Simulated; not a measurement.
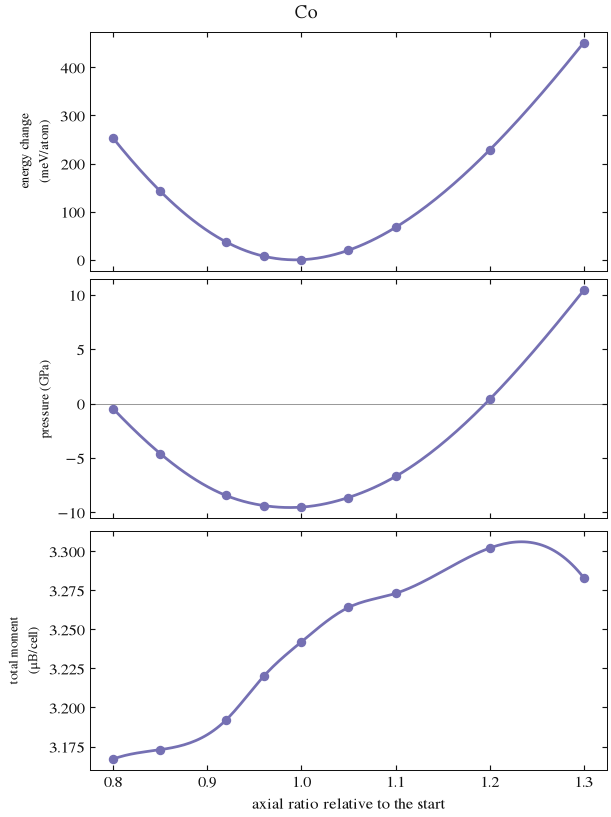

The picture above shows the energy change, pressure and total moment against relative axial ratio for Co, space group P-3m1 (No. 164).

Starting cell:
```
CELL_PARAMETERS angstrom
2.48736 0.00000 0.00000
-1.24368 2.15412 0.00000
0.00000 0.00000 4.06329
ATOMIC_POSITIONS crystal
Co 0.66667 0.33333 0.25986
Co 0.33333 0.66667 0.74014
```

Method: deformation of a crystal at fixed volume, lengths along the axis scaled against those across it, fractional coordinates fixed, by plane-wave density functional theory with PAW datasets, free energies less that of the undisturbed cell, pressure positive in compression; scalar-relativistic. Level: PBEsol, collinear spin.

```tsv
setting	value
wave cutoff	420 eV
k mesh	24×24×14
occupations	Gaussian
smearing width	0.15 eV
k shift	(0, 0, 0) (mesh steps)
start	as given
path	axial
axis direction	(0, 0, 1) (Cartesian unit vector)
```

> Where does the curve of the energy change have its lowest point?

The lowest computed point is at relative axial ratio 1.00 (0 meV/atom).

> What does the pressure do across the range?

It goes from −0.5 GPa at relative axial ratio 0.80 to 10.4 GPa at 1.30, not monotonically, with a low of −9.5 GPa at 1.00, and changes sign near 1.19.

> Read off the course of the total moment.

It goes from 3.167 μB/cell at relative axial ratio 0.80 to 3.283 μB/cell at 1.30, not monotonically, with a high of 3.302 μB/cell at 1.20.

Note: reference crystal is not relaxed; state may not be the lowest; the atomic fractions, and in a volume scan the shape, are frozen while scaling, which makes layered, chain and framework solids too stiff.

Cost: 9 of the runs behind this (PBEsol single point; inputs of 2 atoms) took 36 to 81 s of wall time each (median 66 s), on one thread of Intel Xeon 6975P-C (Granite Rapids) or Intel Xeon at 2.7 GHz. Launch command: `dft run input.yaml --threads 1 --pin off --max-ram 2560MiB --backend cpu --events-out ev --progress --plain --runs-dir out`. The hosts were shared, and the program was a development build.
